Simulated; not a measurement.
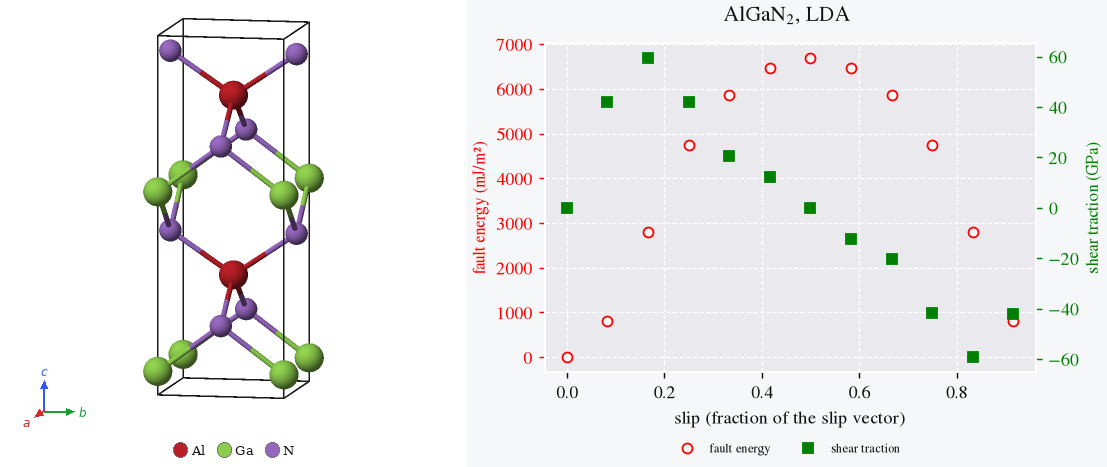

Plotted: fault energy and shear traction against slip for AlGaN₂, space group P-4m2 (No. 115). The cell is drawn beside the plot.

Cell as given: a = 3.141 Å, b = 3.141 Å, c = 8.848 Å, α = 90.00°, β = 90.00°, γ = 90.00°; 8 atoms.

How it was computed, with an electronic-structure code: rigid slide of a crystal across a plane by tilting cell vector c, one fault a cell, unrelaxed, by plane-wave density functional theory with PAW datasets, free energies less that of the undisturbed cell; scalar-relativistic. Level: LDA, no spin polarisation.

wave cutoff 420 eV; k mesh 7×7×3; occupations Gaussian; smearing width 0.05 eV; k shift (0, 0, 0) (mesh steps); start as given; height of the cut 0 (fraction of cell vector c); slip vector (1, -1) (multiples of cell vectors a and b).

The points at slip 0.5833, 0.6667, 0.75, 0.8333 and 0.9167 follow from computed ones by symmetry.

The numbers behind the figure:

```
slip (fraction of the slip vector)  fault energy (mJ/m²)  shear traction (GPa)
                            0.0000                   0.0                     0
                            0.0833                 815.4                    42
                            0.1667                2805.7                    59
                            0.2500                4751.5                    42
                            0.3333                5859.8                    20
                            0.4167                6455.1                    12
                            0.5000                6680.2                     0
                            0.5833                6455.1                   -12
                            0.6667                5859.8                   -20
                            0.7500                4751.5                   -42
                            0.8333                2805.7                   -59
                            0.9167                 815.4                   -42
```

Caveats: gap closes along the scan on a mesh chosen for the insulator; odd k mesh can miss points on the zone edge; reference crystal is not relaxed.

Run times: 7 of the runs behind this (LDA single point; inputs of 8 atoms) took 1.8 to 6.3 s of wall time each (median 5.2 s), on 2 threads of Intel Xeon 6975P-C (Granite Rapids). Launch command: `dft run input.yaml --threads 2 --pin off --max-ram 5120MiB --backend cpu --events-out ev --progress --plain --runs-dir out`. The hosts were shared, so the times are rough. The program was a development build.
